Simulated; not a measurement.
# Single-point calculation, with input and output: Si₄C₄N (part 2 of 2)

Continued. System: Si₄C₄N (slab, 9 atoms in the cell). Method: DFT PBEsol, scalar-relativistic, plane waves, PAW, spin-polarised; cutoff 420 eV, 9×9×1 k-mesh, Gaussian smearing of 0.05 eV, collinear spins. The structure derives from an entry of the Crystallography Open Database. It belongs to a series of runs on one base structure; here: N lifted by +0.70 A from its best place.

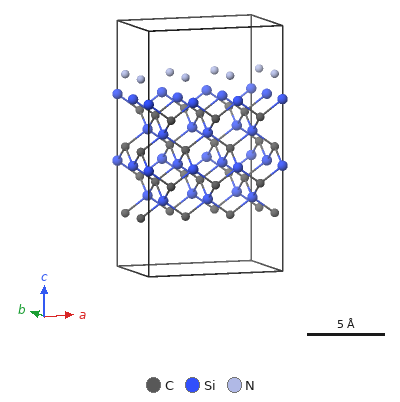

**Figure 1.** The structure (ball-and-stick view of the 3 × 2 repeat of the cell, with the vacuum cut short, seen slightly off an axis).

```
at 3 of the mixer's solves, the last at iteration 18, it left a direction of its history that read negative out of its fit and stepped the other way along it
WARN: The output density's exchange-correlation potential varies sharply where the density is thin. Do not read a vacuum level from v_tot or v_xc, or from such a field of the output density. On a cell that repeats whose density bears no net charge and no dipole along the vacuum's axis use v_es (v_loc + v_h of the components); under efield.dipole_correction with no amplitude use v_es + v_field, which holds any external_charges[].barrier, or the levels of the report's work_function block, which leave it out; under a non-zero efield.amplitude the vacuum is tilted and has no level; on a cell that repeats and bears such a dipole with no correction it is tilted too, and efield.dipole_correction with no amplitude gives each side of its ramp a level where efield: is served; in a cell that repeats whose density bears a net charge (total_charge, or a fill off its count) it is curved and has none; of a slab under crystal.periodic whose density bears no net charge use v_es, which has a level on each side, short of where the two are joined; of another it falls or rises all the way out and has none; of a slab beside external_charges read slab_vacuum_level instead, which it has where they leave it neutral. The grid or the basis barely resolves most such structure, and the values can differ between equally converged runs; as a rule a tighter scf.convergence.dr2_threshold does not remove it. Where the density itself ripples (under the LDA too) a higher basis.ecutwfc lessens it. The files hold the spikes' plane waves up to the density's cutoff. Files: v_tot_of_output_density and the like, and their columns of v_z.tsv (output.write_potential); v_xc_of_output_density and the like, and their columns of v_comp_z.tsv (output.write_potential_components). Measured: with its Gaussian average of σ = 0.25 Å subtracted twice, the exchange-correlation potential is over 0.1 eV at 708 of the grid points where the equally averaged density (valence and model cores) is under 1e-3 e/Å³, and 0.705 eV at the most among them, at an averaged density of 9.7e-8 e/Å³. The input density's (outcome.potential() and, of a run that writes arrays, v_tot and v_xc) is over 0.1 eV, so measured, at 434 points of its own thin density, 0.592 eV at the most. See output.write_potential in the manual, Limitations
SCF converged after 31 iterations
an eigenvalue changed by more than its tolerance at an iteration that met the thresholds in force, so the SCF went on 1 time: the last check found none over its tolerance
Magnetization: 1.8853 μB (19.4427 up, 17.5573 down)
Absolute magnetization: 2.0247 μB (∫|ρ↑−ρ↓|, with the PAW one-centre terms)
Spin contamination: 0.0270 ħ² per cell (⟨S²⟩ above its minimum at these occupations)
Per-site moments (μB) at R_I (Å): [(0.4195970555099165, 0.7781758736129973), (0.017149723400764566, 0.7781758736129973), (0.05618227124115512, 0.7781758742470704), (0.006304155629454583, 0.7781758742470704), (0.007811864306442686, 0.777230504850809), (0.00019430901006458392, 0.7768919168957182), (0.012762150612365592, 0.7768919168957182), (-0.01773303802898879, 0.7828979361440352), (0.8114365924940958, 0.8825355245357374)]
Free energy (F): -3845.584426 eV
Harris-Foulkes:  -3845.584426 eV  (|F-HF|=1.35e-9)
Internal energy: -3845.582774 eV  (E = F + TS)
E sigma→0 (E₀):  -3845.583600 eV
Entropy (-TS):   -0.001652 eV (-0.184 meV/atom)
Fermi energy:    -1.184403 eV
Dipole field:    D = -0.054531 V/Å  (p = -0.076143 e·Å, saw-weighted, corrected)
Work function:   Φ+ = 8.0639 eV   Φ− = 6.6121 eV
Levels:          The Fermi level and band energies are counted from a zero that moves with the ramp; work functions are not
--- Per-component energies (eV) ---
  E_band       = -267.904767
  E_kinetic    = 644.253070
  E_local      = -22303.153588  (includes V_loc(G=0)·N_el)
  E_nonlocal   = 254.543662
  E_hartree    = 10844.491501
  E_xc         = -468.272167
  E_vxc        = -499.607598  (∫ρ·V_xc dr)
  E_paw        = -2496.751070  (= ΣΔE_a)
  E_vpaw       = -52.866308  (= ΣTr[D̂ρ^β])
  E_aug_tail   = 0.000127  (compensation charges beyond the density's cutoff)
  E_efield     = 0.002076  (sawtooth field / dipole correction)
  E_vefield    = -0.057143  (∫n·V_field dr)
  E_ewald      = 9679.064870
  E_core_change = 0.238743  (= ΣΔE_core)
  E_smearing   = -0.001652  (= −TS)
  E_closure    = 0.000000  (closes the sum)
  Σ components = -3845.584426   (vs F -3845.584426, Δ=0.00e0)
--- Forces (eV/Å), atoms counted from 1 ---
  atom   1  C      0.00000000     0.00000000     2.01429441
  atom   2  Si     0.00000000     0.00000000    -2.26453506
  atom   3  C      0.00000000     0.00000000     0.38955857
  atom   4  Si     0.00000000     0.00000000    -0.12073661
  atom   5  C      0.00000000     0.00000000    -0.03275430
  atom   6  Si     0.00000000     0.00000000     0.01923689
  atom   7  C      0.00000000     0.00000000     0.53637665
  atom   8  Si     0.00000000     0.00000000     4.17134622
  atom   9  N      0.00000000     0.00000000    -4.71278624
  max |Σ_I F_I| component: 5.29e-7 eV/Å
--- Stress (GPa, compression-positive) ---
        0.612753       0.000000       0.000000
        0.000000      -4.889524       0.000000
        0.000000       0.000000      -6.139644
  P = ⅓ Tr σ = -3.4721 GPa (-34.721 kbar)
--- Band table (eV; the first three rows and the last of 50) ---
  k-point 0 ↑: bands = ["-16.9898", "-16.0152", "-14.9125", "-13.7784", "-12.0744", "-8.5835", "-6.3091", "-4.8372", "-4.8253", "-4.1443", "-4.0136", "-3.9669", "-2.9231", "-2.7679", "-2.6179", "-2.0277", "-1.8825", "-1.7505", "-1.4502", "-0.0014", "0.0391", "1.6129", "2.7132", "2.8802", "3.2436", "4.4166", "4.6610", "4.9797", "5.4343"]
  k-point 1 ↑: bands = ["-16.8311", "-15.8679", "-14.7973", "-13.6823", "-12.0370", "-8.5253", "-6.6403", "-5.3837", "-5.2159", "-4.7220", "-3.9186", "-3.7516", "-3.6407", "-2.8680", "-2.3975", "-2.2974", "-2.0433", "-1.8774", "-1.4244", "-0.3051", "0.5727", "2.0942", "2.9498", "3.5300", "3.8552", "4.7804", "4.9046", "5.1994", "5.4594"]
  k-point 2 ↑: bands = ["-16.3613", "-15.4383", "-14.4779", "-13.4310", "-12.0135", "-8.5174", "-7.8205", "-6.6559", "-6.0792", "-4.8129", "-4.3903", "-4.0102", "-3.6555", "-2.9529", "-2.7386", "-2.6508", "-2.1986", "-1.8949", "-1.3588", "-0.9400", "1.4140", "2.6352", "3.2076", "4.4503", "4.5997", "5.3268", "5.5360", "5.6836", "6.1291"]
  k-point 24 ↓: bands = ["-12.5538", "-12.2210", "-12.1309", "-12.0387", "-10.1616", "-9.3745", "-9.0401", "-8.3943", "-8.3011", "-6.6581", "-6.3720", "-5.6811", "-5.4690", "-5.3660", "-4.7530", "-4.1328", "-2.8709", "-1.8553", "-1.3557", "-0.8563", "0.6291", "0.8871", "2.4805", "3.0320", "3.5550", "4.2169", "5.0743", "5.4481", "6.1030"]
--- Löwdin populations: 9 sites ---
  site symbol       q [e]    m [muB]
     0      C      4.4207     0.7786
     1     Si      2.9982    -0.0202
     2      C      4.9382     0.0895
     3     Si      2.9635     0.0090
     4      C      4.9578     0.0113
     5     Si      2.9535    -0.0016
     6      C      4.9550     0.0236
     7     Si      3.0351    -0.0819
     8      N      5.3782     1.0603
  spilling = 0.010808 (of n_electrons = 37.000000)
```

File populations.tsv:
```
# site	symbol	l	j	q_up	q_dn
# orbitals = lowdin
# n_electrons = 37.000000
# spilling = 0.010808
0	C	0_2S	-	0.760781	0.661525
0	C	1_2P	-	1.838865	1.159504
1	Si	0_3S	-	0.454637	0.459876
1	Si	1_3P	-	1.034383	1.049305
2	C	0_2S	-	0.593196	0.584721
2	C	1_2P	-	1.920653	1.839603
3	Si	0_3S	-	0.457134	0.455035
3	Si	1_3P	-	1.029113	1.022188
4	C	0_2S	-	0.578801	0.579868
4	C	1_2P	-	1.905754	1.893391
5	Si	0_3S	-	0.453130	0.454602
5	Si	1_3P	-	1.022787	1.022932
6	C	0_2S	-	0.585880	0.584436
6	C	1_2P	-	1.903412	1.881270
7	Si	0_3S	-	0.511252	0.534952
7	Si	1_3P	-	0.965378	1.023552
8	N	0_2S	-	0.920366	0.908960
8	N	1_2P	-	2.298894	1.249976
```

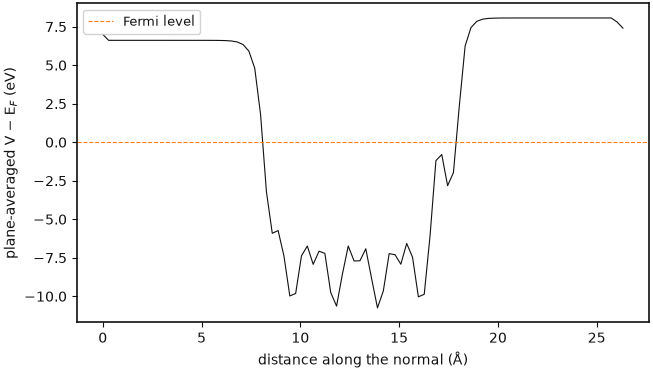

**Figure 2.** Plane average of the electrostatic potential energy of an electron across the cell, from the Fermi level. The vacuum level lies 8.06 eV above the Fermi level on the upper side and 6.61 eV on the lower.

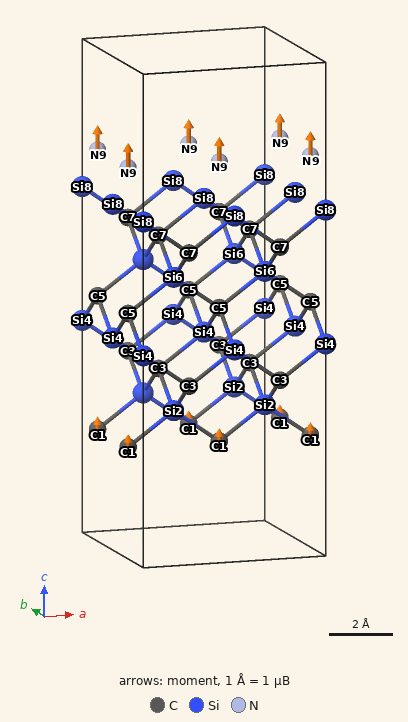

**Figure 3.** Magnetic moments of the sites as orange arrows (ball-and-stick view of the 2 × 2 repeat of the cell, with the vacuum cut short, seen slightly off an axis; atoms are numbered from 1 in the order of the input); small moments hardly show. The run is collinear, so the axis drawn is arbitrary. Site moments: N9 (0.81 μB); C1 (0.42 μB); C3 (0.06 μB). They are counted near the atoms and needn't add up to the moment of the cell.

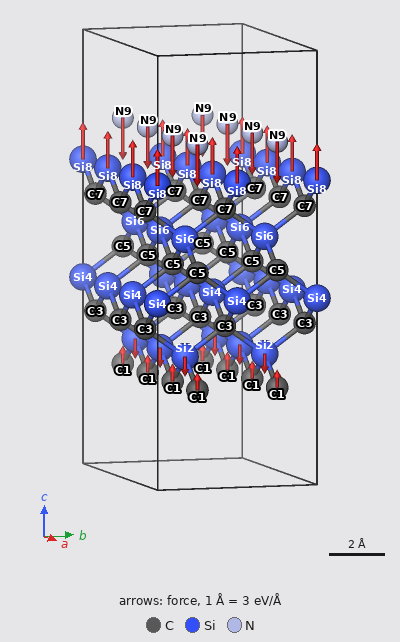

**Figure 4.** Forces on the atoms as red arrows (ball-and-stick view of the 3 × 2 repeat of the cell, with the vacuum cut short, seen slightly off an axis; atoms are numbered from 1 in the order of the input); the smallest are left out. The largest act on N9 (4.71 eV/Å); Si8 (4.17 eV/Å); Si2 (2.26 eV/Å); C1 (2.01 eV/Å). The geometry is not a stationary point of this energy.

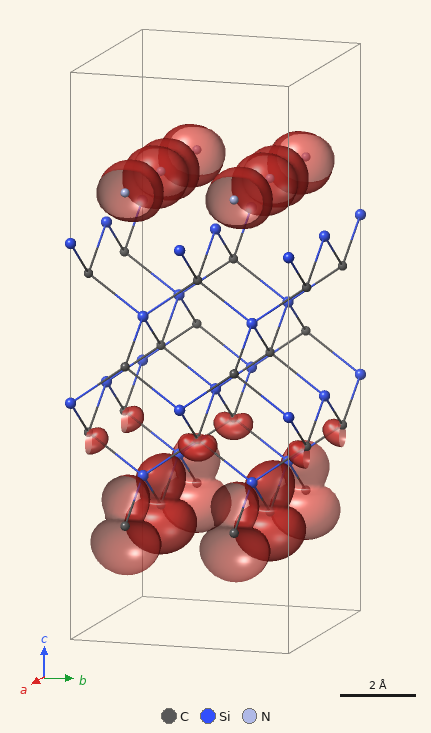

**Figure 5.** Isosurface of the magnetisation density (up minus down) at +0.04 e/Å³ (red), seen slightly off an axis. Sticks mark near contacts. The cell of the calculation (9 atoms) carries 1.9 μB net. The plotted fields are those of the smooth pseudo-waves, so they aren't physical inside the PAW spheres.

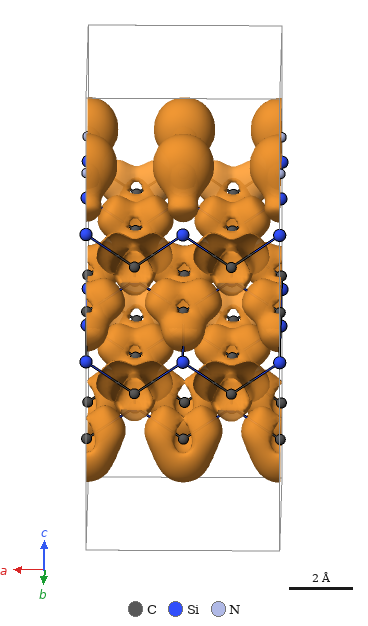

**Figure 6.** Isosurface of the ELF at 0.7 (orange), seen at an oblique angle. Core shells and regions of very low density are left out. Sticks mark near contacts. Counts are for one cell; the picture repeats the cell along the surface.  Values along some short contacts: Si–N (2.14 Å): the ELF peaks at about 0.85 between the atoms (a shared but strongly polarised pair).

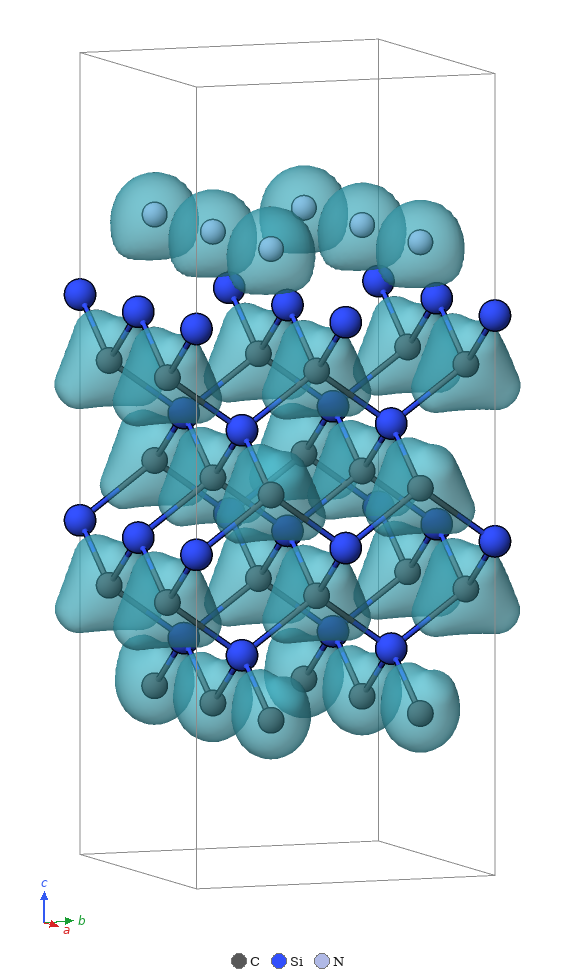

**Figure 7.** Isosurface of the valence electron density at 0.6 e/Å³ (cyan), seen slightly off an axis. Sticks mark near contacts. At this value the density breaks into separate islands; it holds about 45 % of the electrons treated as valence. It is pinched off along the Si–N (2.14 Å) contacts. On the grid the lowest density along these lines, outside the cores, is 0.7 e/Å³ (Si–C, 1.88 Å) and 0.46 e/Å³ (Si–N, 2.14 Å).

The run was set up as follows.

Input file:
```yaml
crystal:
  lattice:
    - [3.0806203182, 0.0, 0.0]
    - [0.0, 3.0806203182, 0.0]
    - [0.0, 0.0, 26.6241463104]
  atoms:
    - { symbol: C, position: [0.0, 0.5, 0.3192590629] }
    - { symbol: Si, position: [0.5, 0.5, 0.3601679335] }
    - { symbol: C, position: [0.5, 0.0, 0.4010768042] }
    - { symbol: Si, position: [0.0, 0.0, 0.4419856749] }
    - { symbol: C, position: [0.0, 0.5, 0.4830872636] }
    - { symbol: Si, position: [0.5, 0.5, 0.5238468577] }
    - { symbol: C, position: [0.5, 0.0, 0.5645528989] }
    - { symbol: Si, position: [0.0, 0.0, 0.6062020505] }
    - { symbol: "N", position: [0.0, 0.5, 0.6619733589], spin: 3.0 }
basis:
  ecutwfc: 420
kpoints:
  mp_grid: { grid: [9, 9, 1] }
hamiltonian:
  xc: pbesol
scf:
  occupations: { method: gaussian, width: 0.05 }
output:
  forces: true
  stress: true
  eigenvalues: true
  populations: true
  write_density: true
  write_potential: true
  elf: true
  volumetric_format: npy
magnetization:
  spin_polarized: true
efield:
  axis: 3
  dipole_correction: true
  ramp_width: 0.04
```

Launch command:
```bash
dft run input.yaml --threads 2 --pin off --max-ram 5120MiB --backend cpu --events-out ev --progress --plain --runs-dir out
```

Summary:

```tsv
quantity	value
outcome	converged
electrons treated	37
free energy	−3845.5844 eV
work function, top face	8.06 eV
work function, bottom face	6.61 eV
Fermi energy	−1.184 eV
gap on the k-point mesh	none (metallic)
net moment of the cell	1.89 μB
integrated absolute moment	2.02 μB
work function (upper face)	8.06 eV
largest force (length of the vector)	4.713 eV/Å
hardware	2 threads of Intel Xeon @ 2.50GHz (Skylake/Cascade Lake), 32 GiB of memory available, shared host
wall time	57 s (CPU time 1.9 min)
peak memory	0.71 GiB
```

Remarks:

The program warns: the exchange-correlation potential is rough where the density is thin.
